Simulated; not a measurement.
Band-structure calculation of WSe2

- system: WSe2 (P-6m2, 3 atoms in the cell)
- method: DFT, r2SCAN, plane waves, PAW, no spin polarisation

The structure derives from a Materials Project entry. The geometry comes from this level: r2scan-rvv10 (a point of a series of strains). It belongs to a series of runs on one base structure; here: uniaxial_z strain -0.4%.

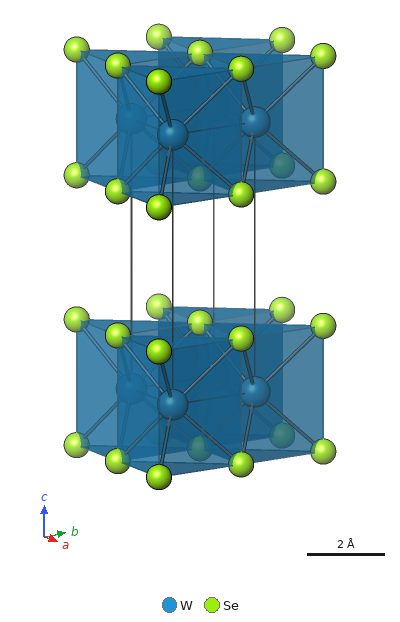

Fig. 1: The structure as given in the input (polyhedral view of the cell of the calculation, seen slightly off an axis; polyhedra are completed across the faces of the cell).

**Input**
```yaml
crystal:
  lattice:
    - [3.2972137488, 0.0, 0.0]
    - [-1.6486068744, 2.8554708682, 0.0]
    - [0.0, 0.0, 7.1548213373]
  atoms:
    - { symbol: W, position: [0.0, 0.0, 0.0] }
    - { symbol: Se, position: [0.3333333333, 0.6666666667, 0.2328179824] }
    - { symbol: Se, position: [0.3333333333, 0.6666666667, 0.7671820176] }
kpoints:
  mp_grid: { grid: [12, 12, 4] }
  band_path:
    path:
      - [0.0, 0.0, 0.0]
      - [0.5, 0.0, 0.0]
      - [0.3333333333, 0.3333333333, 0.0]
      - [0.0, 0.0, 0.5]
      - [0.5, 0.0, 0.5]
      - [0.3333333333, 0.3333333333, 0.5]
      - [0.177083, 0.177083, 0.0]
    npoints: 1
hamiltonian:
  xc: r2scan
scf:
  occupations: { method: fixed }
  n_extra_bands: 4
output:
  forces: true
  stress: true
  eigenvalues: true
  write_density: true
  write_potential: true
  elf: true
  volumetric_format: npy
```

Run on 4 threads of Intel Xeon @ 2.50GHz (Skylake/Cascade Lake), 16 GiB of memory available, shared host.

Launched with:
```bash
dft run input.yaml --threads 4 --pin off --max-ram 5529MiB --backend cpu --events-out ev --progress --plain --runs-dir out
```

**Output**
```
scf.n_extra_bands = 4 over 23 filled bands (N_el = 46.0): the run solves 27 bands
Engine: dft, x86_64-unknown-linux-gnu
Pseudopotentials: kind: paw
Pseudopotential: W, paw, valence charge 14, recommended cutoff 500 eV (meta_gga), W.paw
Pseudopotential: Se, paw, valence charge 16, recommended cutoff 500 eV (meta_gga), Se.paw
Functional definition: r2SCAN
  parameter k0 = 0.174
  parameter k1 = 0.065
  parameter a1 = 4.9479
  exchange = r2scan_x(k0 = k0, k1 = k1, a1 = a1)
  correlation = r2scan_c
Crystal: 3 atoms, lattice volume = 67.363 Å³
Basis set: ecut = 500 eV, 1707 PW (Γ), exchange–correlation on 100×100×216 points (64 copies of the dense FFT grid, shifted against one another)
Bands: 27, of which v1, the nominal top of the filled ones, is band 23 counted from 1 (22 counted from 0)
Symmetry: 12 space group operations
Space group: P-6m2 (ITA 187), of the structure as read, at distance tolerance 4.1e-5 Å
k-points: 57 of 576 (time reversal used)
Non-local potential: W, projectors of the file, l = 0: 3, l = 1: 2, l = 2: 2, l = 3: 1
Non-local potential: Se, projectors of the file, l = 0: 2, l = 1: 2, l = 2: 3, l = 3: 1
PAW form: soft (Blöchl's): semilocal exchange-correlation on the pseudo side does not see the compensation charge
PAW frozen core: W, regenerated for the run's functional (the file was generated under x = pbe(κ = 0.804, μ = 0.2195149727645171), c = pbe(β = 0.06672455060314922))
PAW frozen core: Se, regenerated for the run's functional (the file was generated under x = pbe(κ = 0.804, μ = 0.2195149727645171), c = pbe(β = 0.06672455060314922))
PAW one-centre angular grid: W, 590 points (default); XC on 160 Gauss nodes
PAW one-centre angular grid: Se, 590 points (default); XC on 160 Gauss nodes
Initial density: superposition of atomic densities (neutral atoms: chi_scale 0, normalization atom), corrected by the library's trained network
Initial wavefunctions: pseudopotential atomic-orbital guess
Functional: x = r2scan, c = r2scan; τ floored in thin density (d = 2e-4 eV/Å³)
SCF iter   1: F=—  HF=-21355.277592 eV  |F-HF|=—  |Δ(HF+E_count)|=         —  Δρ=5.34e-3  dr2=8.35e-3  dr2_τ=4.57e-2  ethr=1.77e-3  ⟨swp⟩=5.0  Hψ=5533  notcnv=0  defer=97
preconditioner: auto → Resta (q_TF=auto, 2.560 Å⁻¹)  ε∞=5.8  [insulator: Δε(μ)=1.473 eV  Ē_g=8.778 eV  n_scr=22 (ndim 8)  ℏωp=19.2 eV  f_vac=0.153  ε∞_Penn≈5.8]
SCF iter   2: F=—  HF=-21355.340182 eV  |F-HF|=—  |Δ(HF+E_count)|=   6.26e-2  Δρ=3.60e-3  dr2=3.74e-3  dr2_τ=3.63e-4  ethr=1.82e-5  ⟨swp⟩=3.0  Hψ=3479  notcnv=0  defer=113
SCF iter   3: F=—  HF=-21355.344576 eV  |F-HF|=—  |Δ(HF+E_count)|=   4.39e-3  Δρ=1.24e-3  dr2=4.99e-4  dr2_τ=4.53e-5  ethr=8.13e-6  ⟨swp⟩=2.0  Hψ=2167  notcnv=0  defer=113
SCF iter   4: F=—  HF=-21355.345154 eV  |F-HF|=—  |Δ(HF+E_count)|=   5.78e-4  Δρ=1.98e-4  dr2=3.88e-5  dr2_τ=1.08e-5  ethr=1.09e-6  ⟨swp⟩=2.0  Hψ=2337  notcnv=0  defer=114
SCF iter   5: F=—  HF=-21355.345156 eV  |F-HF|=—  |Δ(HF+E_count)|=   1.59e-6  Δρ=8.91e-5  dr2=7.63e-6  dr2_τ=3.93e-7  ethr=8.44e-8  ⟨swp⟩=2.0  Hψ=1938  notcnv=0  defer=38
SCF iter   6: F=—  HF=-21355.345158 eV  |F-HF|=—  |Δ(HF+E_count)|=   2.52e-6  Δρ=2.58e-5  dr2=6.44e-7  dr2_τ=3.69e-8  ethr=1.66e-8  ⟨swp⟩=2.0  Hψ=1962  notcnv=0  defer=37
SCF iter   7: F=-21355.345159 eV  HF=-21355.345159 eV  |F-HF|=1.65e-8  |Δ(HF+E_count)|=   5.12e-7  Δρ=6.25e-6  dr2=5.79e-8  dr2_τ=1.19e-9  ethr=2.17e-10  ⟨swp⟩=13.6  Hψ=13311  notcnv=0
SCF 1 converged in 7 iterations: F = -21355.345159 eV  dr2 = 5.79e-8
  Residual-converged pass: ⟨swp⟩=1.1  Hψ=1771  notcnv=0  max |occ|·‖R‖ = 7.1e-9 eV (tolerance 1.0e-8 eV)  dr2=5.79e-8  dr2_τ=1.19e-9  dr2_onsite=3.65e-9  max |Δocc| = 0.0e0
  greatest PAW one-centre occupation: 1.000 electrons in one spin orbital (limit 2), on the Se atom at site 2 (counted from 0), in its partial waves of l = 2
```

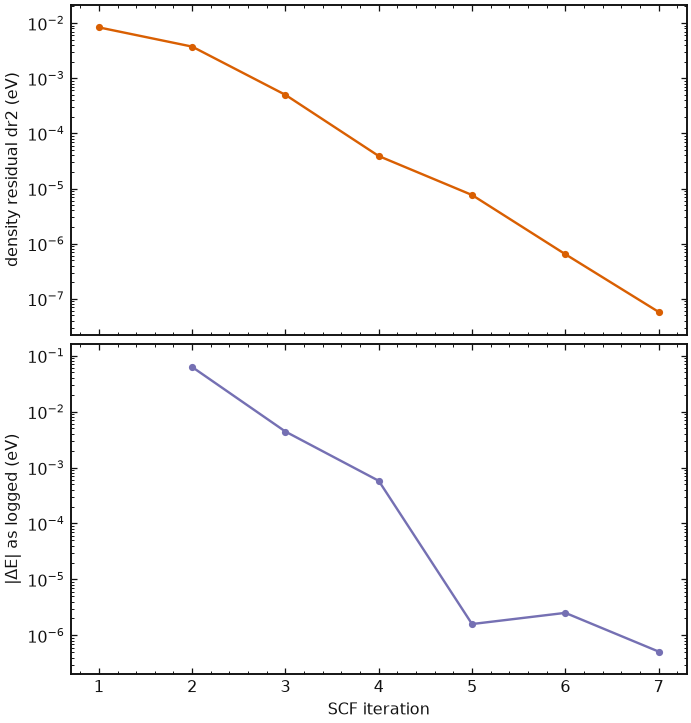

Fig. 2: Convergence of the self-consistent field: density residual dr2 and size of the energy change against the SCF iteration. The residual falls at every step.

```
NSCF: frozen V_eff on 7 k-points
SCF converged after 7 iterations
Free energy (F): -21355.345159 eV
Harris-Foulkes:  -21355.345159 eV  (|F-HF|=1.65e-8)
Internal energy: -21355.345159 eV  (E = F + TS)
E sigma→0 (E₀):  -21355.345159 eV
Fermi energy:    10.821481 eV
--- Per-component energies (eV) ---
  E_band       = -962.532015
  E_kinetic    = 690.527494
  E_local      = -6818.848221  (includes V_loc(G=0)·N_el)
  E_nonlocal   = -1188.330991
  E_hartree    = 3261.642355
  E_xc         = -446.537745
  E_vxc        = -472.697836  (∫ρ·V_xc dr)
  E_paw        = -12443.686081  (= ΣΔE_a)
  E_vpaw       = 279.689825  (= ΣTr[D̂ρ^β])
  E_aug_tail   = -0.000483  (compensation charges beyond the density's cutoff)
  E_vtau       = 23.856258  (kinetic-family band-sum trace: ∫τ·v_τ [+ j·A + Jᵃ·Aᵃ] dr)
  E_ewald      = -4405.993997
  E_core_change = -4.117489  (= ΣΔE_core)
  E_smearing   = -0.000000  (= −TS)
  E_closure    = 0.000000  (closes the sum)
  Σ components = -21355.345159   (vs F -21355.345159, Δ=0.00e0)
--- Forces (eV/Å), atoms counted from 1 ---
  atom   1  W      0.00000000    -0.00000000     0.00000000
  atom   2  Se    -0.00000000     0.00000000    -0.02430318
  atom   3  Se    -0.00000000     0.00000000     0.02430318
  max |Σ_I F_I| component: 2.08e-17 eV/Å
--- Stress (GPa, compression-positive) ---
        1.254705      -0.000000      -0.000000
        0.000000       1.254705      -0.000000
       -0.000000      -0.000000       1.148690
  P = ⅓ Tr σ = 1.2194 GPa (12.194 kbar)
--- Band table (eV; the first three rows and the last of 57) ---
  k-point 0: bands = ["-65.1765", "-37.6582", "-37.6582", "-37.6574", "-37.6574", "-37.6262", "-37.6262", "-37.6247", "-37.6247", "-37.6122", "-37.6093", "-28.8162", "-28.6903", "-28.6903", "-4.7606", "-3.3023", "3.9957", "8.1990", "8.1990", "9.1647", "9.3915", "9.3915", "10.0488", "13.8867", "13.8867", "13.9787", "13.9787"]
  k-point 1: bands = ["-65.1765", "-37.6582", "-37.6582", "-37.6574", "-37.6574", "-37.6262", "-37.6262", "-37.6248", "-37.6248", "-37.6121", "-37.6095", "-28.8162", "-28.6903", "-28.6903", "-4.7267", "-3.3650", "4.2196", "8.2034", "8.2034", "8.3579", "9.3829", "9.3829", "10.5644", "13.8461", "13.8461", "14.0305", "14.0305"]
  k-point 2: bands = ["-65.1765", "-37.6582", "-37.6582", "-37.6574", "-37.6574", "-37.6262", "-37.6262", "-37.6248", "-37.6248", "-37.6119", "-37.6096", "-28.8162", "-28.6903", "-28.6903", "-4.6898", "-3.4300", "4.4853", "7.7675", "8.2079", "8.2079", "9.3744", "9.3744", "10.8215", "13.8211", "13.8211", "14.0667", "14.0667"]
  k-point 56: bands = ["-65.1639", "-37.6564", "-37.6548", "-37.6546", "-37.6544", "-37.6285", "-37.6273", "-37.6261", "-37.6259", "-37.6095", "-37.6068", "-28.8752", "-28.8468", "-28.7565", "-2.3045", "-2.2480", "5.0762", "5.2523", "6.2031", "6.9991", "7.1748", "7.8912", "10.7603", "12.4326", "13.4923", "14.7463", "15.7834"]
```

**File bands.tsv**
```
# k_distance	band_0	band_1	band_2	band_3	band_4	band_5	band_6	band_7	band_8	band_9	band_10	band_11	band_12	band_13	band_14	band_15	band_16	band_17	band_18	band_19	band_20	band_21	band_22	band_23	band_24	band_25	band_26
# fermi_ev = 10.821481
# lock_threshold_ev = 1e-6
# [0, 0, 0] at k_distance = 0.000000
# [0.5, 0, 0] at k_distance = 1.100201
# [0.3333333333, 0.3333333333, 0] at k_distance = 1.735403
# [0, 0, 0.5] at k_distance = 3.079546
# [0.5, 0, 0.5] at k_distance = 4.179747
# [0.3333333333, 0.3333333333, 0.5] at k_distance = 4.814949
# [0.177083, 0.177083, 0] at k_distance = 5.554828
# levels_relative_to = fermi_ev
# free_energy_ev = -21355.345159
# largest_residual_norms_ev = 6.808e-4 5.510e-4 6.090e-4 5.557e-4 5.354e-4 5.769e-4 5.797e-4 5.008e-4 5.113e-4 5.601e-4 5.313e-4 3.594e-4 3.555e-4 3.168e-4 7.023e-4 6.596e-4 1.342e-3 1.258e-3 6.975e-4 5.856e-4 1.221e-3 1.235e-3 1.343e-3 1.092e-3 1.530e-3 1.607e-3 2.261e-3
0.000000	-75.997996	-48.479689	-48.479689	-48.478903	-48.478903	-48.447707	-48.447707	-48.446215	-48.446215	-48.433664	-48.430822	-39.637700	-39.511816	-39.511816	-15.582106	-14.123751	-6.825788	-2.622440	-2.622440	-1.656789	-1.430030	-1.430030	-0.772718	3.065201	3.065201	3.157185	3.157185
1.100201	-75.986739	-48.480131	-48.478663	-48.474637	-48.474130	-48.449219	-48.448632	-48.448554	-48.446673	-48.431454	-48.428281	-39.757010	-39.584624	-39.569071	-13.502522	-13.166144	-6.764712	-5.350318	-4.694795	-3.271419	-2.021026	-1.292008	-1.186301	2.462077	2.704809	4.279715	4.358355
1.735403	-75.985335	-48.477902	-48.476271	-48.476117	-48.475893	-48.449988	-48.448704	-48.447555	-48.447485	-48.431281	-48.428056	-39.696692	-39.668273	-39.577987	-13.195869	-12.991433	-5.690433	-5.640573	-4.699899	-4.288241	-3.492512	-2.273755	-0.148429	1.609328	3.231272	3.409271	5.485577
3.079546	-75.997989	-48.479684	-48.479684	-48.478907	-48.478907	-48.447659	-48.447659	-48.446263	-48.446263	-48.433405	-48.431081	-39.637669	-39.511805	-39.511805	-15.511316	-14.251518	-6.336163	-3.054028	-2.613578	-2.613578	-1.447128	-1.447128	0.000000	2.999616	2.999616	3.245249	3.245249
4.179747	-75.986739	-48.480137	-48.478658	-48.474633	-48.474133	-48.449274	-48.448583	-48.448497	-48.446723	-48.431194	-48.428541	-39.757014	-39.584632	-39.569059	-13.431757	-13.248957	-6.678349	-5.502973	-4.321693	-3.295831	-2.749857	-1.121849	-0.987967	2.474873	2.928170	3.595931	4.469425
4.814949	-75.985333	-48.477906	-48.476265	-48.476113	-48.475898	-48.449935	-48.448757	-48.447609	-48.447431	-48.431021	-48.428316	-39.696670	-39.668249	-39.577998	-13.126009	-13.069484	-5.745237	-5.569148	-4.618427	-3.822357	-3.646693	-2.930293	-0.061217	1.611117	2.670824	3.924806	4.961936
5.554828	-75.990334	-48.479260	-48.478627	-48.476579	-48.476088	-48.448787	-48.448117	-48.447853	-48.446686	-48.432176	-48.429120	-39.665665	-39.601613	-39.565460	-14.316748	-13.519589	-5.477313	-4.976808	-4.089662	-3.393567	-2.380449	-1.263837	-0.986573	1.467941	2.470092	3.052569	4.716046
```

**File rho_z.tsv**
```
# z_ang	rho[e/angstrom^3]
# format = dft-planar-average/11
# lattice	3.297213749	0.000000000	0.000000000
# lattice	-1.648606874	2.855470868	0.000000000
# lattice	0.000000000	0.000000000	7.154821337
# sites	3
# site	74	0.000000000	-0.000000000	0.000000000
# site	34	0.000000000	1.903647245	1.665771068
# site	34	0.000000000	1.903647245	5.489050269
0.000000	1.136909e0
0.132497	1.116787e0
0.264993	1.044535e0
0.397490	9.101522e-1
0.529987	7.395383e-1
0.662483	5.863379e-1
0.794980	4.904230e-1
0.927477	4.653807e-1
1.059974	5.245690e-1
1.192470	7.041772e-1
1.324967	1.064300e0
1.457464	1.582896e0
1.589960	2.016961e0
1.722457	2.036919e0
1.854954	1.613766e0
1.987450	1.057542e0
2.119947	6.374759e-1
2.252444	3.959663e-1
2.384940	2.664776e-1
2.517437	1.905203e-1
2.649934	1.363262e-1
2.782431	9.510909e-2
2.914927	6.560636e-2
3.047424	4.514051e-2
3.179921	3.161918e-2
3.312417	2.316028e-2
3.444914	1.861069e-2
3.577411	1.714955e-2
3.709907	1.861069e-2
3.842404	2.316028e-2
3.974901	3.161918e-2
4.107397	4.514051e-2
4.239894	6.560636e-2
4.372391	9.510909e-2
4.504888	1.363262e-1
4.637384	1.905203e-1
4.769881	2.664776e-1
4.902378	3.959663e-1
5.034874	6.374759e-1
5.167371	1.057542e0
5.299868	1.613766e0
5.432364	2.036919e0
5.564861	2.016961e0
5.697358	1.582896e0
5.829854	1.064300e0
5.962351	7.041772e-1
6.094848	5.245690e-1
6.227344	4.653807e-1
6.359841	4.904230e-1
6.492338	5.863379e-1
6.624835	7.395383e-1
6.757331	9.101522e-1
6.889828	1.044535e0
7.022325	1.116787e0
```

**File v_z.tsv**
```
# z_ang	v_es[eV]	v_tot[eV]
# format = dft-planar-average/11
# xc	r2scan
# density_cutoff_ev	2000
# datasets	W=:simpson_from_first_knot:soft:shift=0	Se=:simpson_from_first_knot:soft:shift=0
# lattice	3.297213749	0.000000000	0.000000000
# lattice	-1.648606874	2.855470868	0.000000000
# lattice	0.000000000	0.000000000	7.154821337
# sites	3
# site	74	0.000000000	-0.000000000	0.000000000
# site	34	0.000000000	1.903647245	1.665771068
# site	34	0.000000000	1.903647245	5.489050269
0.000000	-5.330708e0	-2.080682e1
0.132497	-4.897908e0	-2.015269e1
0.264993	-3.652366e0	-1.861771e1
0.397490	-1.752340e0	-1.635064e1
0.529987	5.279126e-1	-1.341281e1
0.662483	2.725605e0	-1.057313e1
0.794980	4.228852e0	-8.649089e0
0.927477	4.917164e0	-7.850442e0
1.059974	5.175907e0	-7.700872e0
1.192470	5.386162e0	-7.623065e0
1.324967	5.626369e0	-7.514216e0
1.457464	5.832973e0	-7.424749e0
1.589960	6.011467e0	-7.190506e0
1.722457	6.195129e0	-6.784437e0
1.854954	6.436511e0	-6.138140e0
1.987450	6.796049e0	-5.229130e0
2.119947	7.359578e0	-3.992371e0
2.252444	8.284982e0	-2.316667e0
2.384940	9.728882e0	9.679444e-3
2.517437	1.152978e1	2.695137e0
2.649934	1.311897e1	5.203391e0
2.782431	1.413261e1	7.108531e0
2.914927	1.475374e1	8.631156e0
3.047424	1.516368e1	1.000503e1
3.179921	1.542718e1	1.129032e1
3.312417	1.558958e1	1.160643e1
3.444914	1.567698e1	1.105502e1
3.577411	1.570473e1	1.092295e1
3.709907	1.567698e1	1.105502e1
3.842404	1.558958e1	1.160643e1
3.974901	1.542718e1	1.129032e1
4.107397	1.516368e1	1.000503e1
4.239894	1.475374e1	8.631156e0
4.372391	1.413261e1	7.108531e0
4.504888	1.311897e1	5.203391e0
4.637384	1.152978e1	2.695137e0
4.769881	9.728882e0	9.679444e-3
4.902378	8.284982e0	-2.316667e0
5.034874	7.359578e0	-3.992371e0
5.167371	6.796049e0	-5.229130e0
5.299868	6.436511e0	-6.138140e0
5.432364	6.195129e0	-6.784437e0
5.564861	6.011467e0	-7.190506e0
5.697358	5.832973e0	-7.424749e0
5.829854	5.626369e0	-7.514216e0
5.962351	5.386162e0	-7.623065e0
6.094848	5.175907e0	-7.700872e0
6.227344	4.917164e0	-7.850442e0
6.359841	4.228852e0	-8.649089e0
6.492338	2.725605e0	-1.057313e1
6.624835	5.279126e-1	-1.341281e1
6.757331	-1.752340e0	-1.635064e1
6.889828	-3.652366e0	-1.861771e1
7.022325	-4.897908e0	-2.015269e1
```

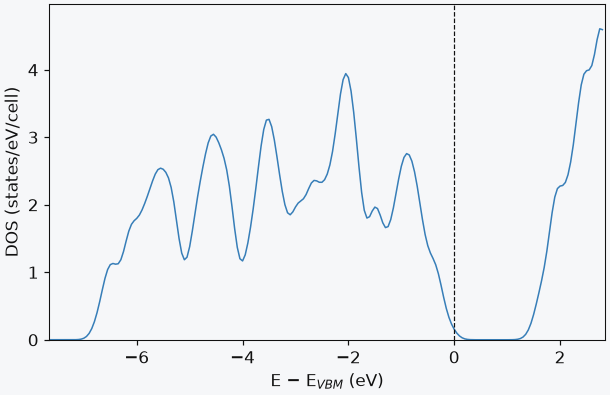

Fig. 3: Density of states (the curve is built from the levels of the k mesh with Gaussians 0.3 eV wide, which also blur the band edges), with energies from the valence-band top. There is a gap of 1.48 eV on the k-point mesh. Small ripples come from the finite k-point mesh.

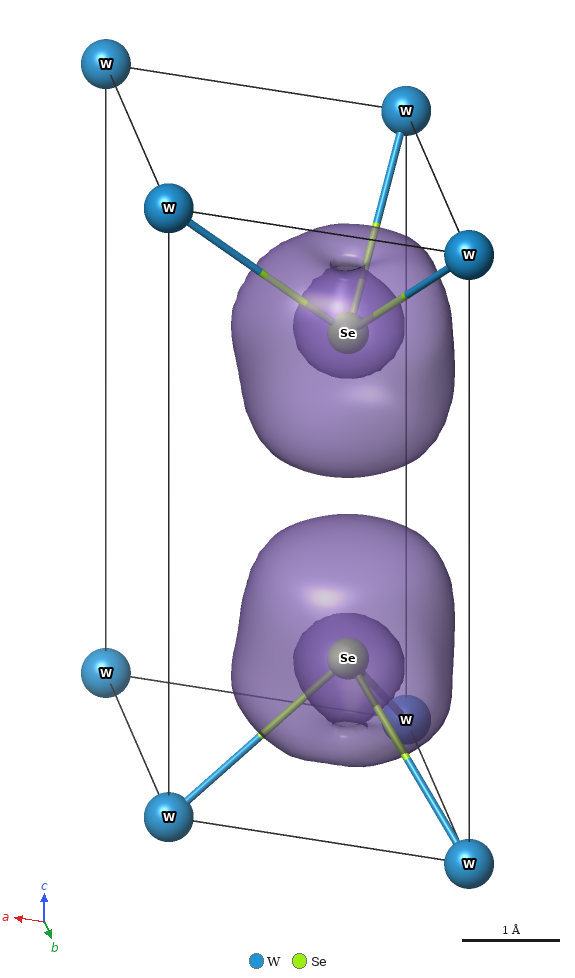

Fig. 4: Isosurface of the ELF at 0.65 (purple), seen at an oblique angle. Core shells and regions of very low density are left out. Sticks mark near contacts. The outline is the cell set on symmetry axes. Along the contacts the grid gives the following. W–Se (2.53 Å): the ELF is about 0.55 at the midpoint. The fields are those of the smooth PAW valence density.

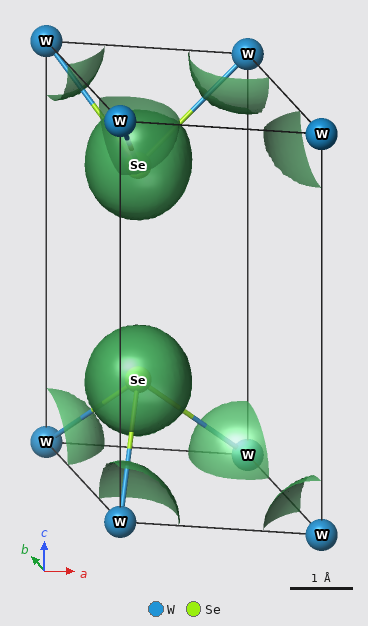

Fig. 5: Isosurface of the valence pseudo-density at 0.8 e/Å³ (green), seen at an oblique angle. Sticks mark near contacts. The outline is the cell set on symmetry axes. At this value the density breaks into separate islands; it holds about 70 % of the electrons treated as valence (semicore included). It is pinched off along the W–Se (2.53 Å) contacts. On the grid the lowest density along these lines, outside the cores, is 0.56 e/Å³ (W–Se, 2.53 Å).

**Key numbers**

```tsv
quantity	value
outcome	converged
space group (tolerance 0.01 Å)	P-6m2 (187)
electrons treated	46
free energy	−21355.3452 eV
Fermi energy	10.821 eV
gap on the k-point mesh	1.48 eV
pressure	1.22 GPa
largest force (length of the vector)	0.024 eV/Å
wall time	6.6 s (CPU time 25 s)
peak memory	0.62 GiB
```

Spin–orbit coupling is left out, which matters for W.
